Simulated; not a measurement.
Cell and atoms:

```
CELL_PARAMETERS angstrom
4.62000 0.00000 0.00000
0.00000 4.62000 0.00000
0.00000 0.00000 4.62000
ATOMIC_POSITIONS crystal
Zr 0.00000 0.00000 0.00000
O 0.50000 0.00000 0.00000
Zr 0.00000 0.50000 0.50000
O 0.50000 0.50000 0.50000
Zr 0.50000 0.00000 0.50000
O 0.00000 0.00000 0.50000
Zr 0.50000 0.50000 0.00000
O 0.00000 0.50000 0.00000
```

Summarise the structure in words.

The structure is one of ZrO. The structure has Fm-3m (No. 225) symmetry and a face-centred cubic lattice. Prototype: rock salt (NaCl type). One cell contains 4 Zr, 4 O, 8 atoms in all. Zr is linked to six O in an octahedral arrangement at 2.31 Å. The O atoms are each bonded to six Zr in an octahedral arrangement at 2.31 Å. Some metal-metal contacts may not be counted. The bonds build a three-dimensional framework.

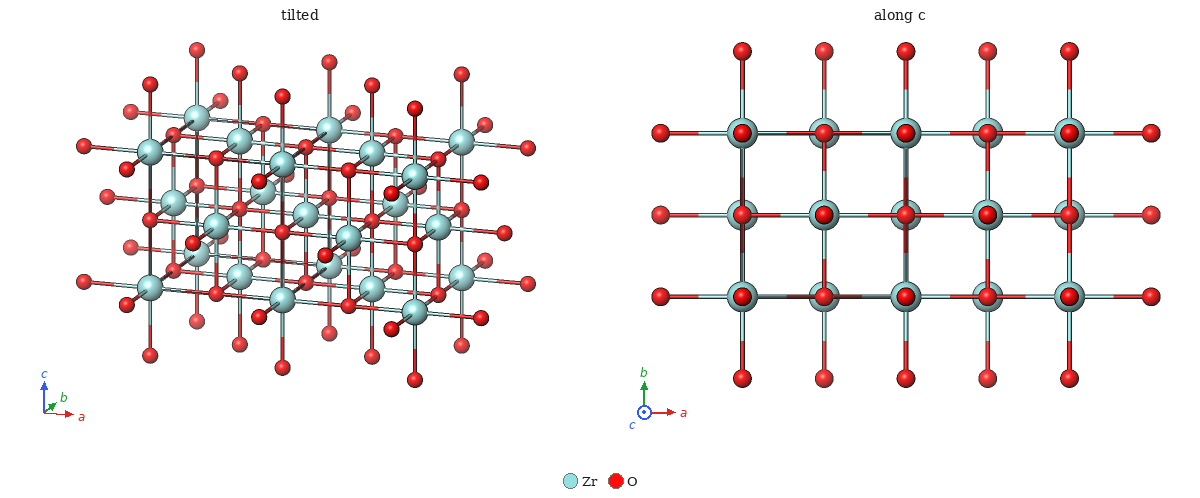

The crystal in a ball-and-stick representation, seen slightly off an axis and along the c axis. The conventional unit cell (solid box) is repeated to 2×1×1 cells. Some neighbours outside the box are added.

Starting structure: a structure as deposited in the Crystallography Open Database. Earlier steps of the study may have refined or changed the cell and positions. It went into a calculation with the program.

A run of the PBE single point behind this (2 atoms in its input) took 0.51 s on 4 threads of AMD EPYC 7R43 (Zen 3). Command: `dft run input.yaml --threads 4 --pin off --max-ram 5120MiB --backend cpu --events-out ev --progress --plain --runs-dir out`. The host was shared with other jobs. The program was a development build.
